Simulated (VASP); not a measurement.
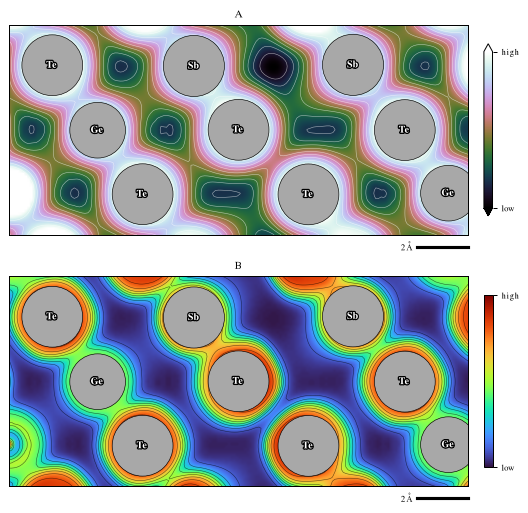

Ge₂Sb₂Te₅: 2 fields on the (110) plane of the conventional cell, with unlabelled colour scales. Grey discs cover the atomic cores.

Space group P1; a structure from a database of computed crystals, not necessarily the ambient phase; changed on purpose from its base cell (atoms moved at random by about 0.05 A).

The calculation used Kohn-Sham DFT of a periodic cell, PBE, VASP PAW PBE potentials, recommended in VASP.

> Match the panels to the quantities (electron localisation function and valence pseudo-density).

Panel A: valence pseudo-density. Panel B: electron localisation function. From the grid: Ge–Te (2.98 Å): ρ is about 0.27 e/Å³ halfway; the ELF is about 0.60 at the midpoint and 0.45 at its lowest between the atoms. Sb–Te (3.02 Å): the density is about 0.3 e/Å³ at the midpoint; the ELF is about 0.70 at the midpoint.

Timing: the PBE single point behind this (9 atoms in its input) took 13 min on one MPI rank of AMD EPYC 9R45 (Zen 5). Launch command: `mpirun -np 1 vasp_std > vasp.out`. The host was shared, so the time is rough.
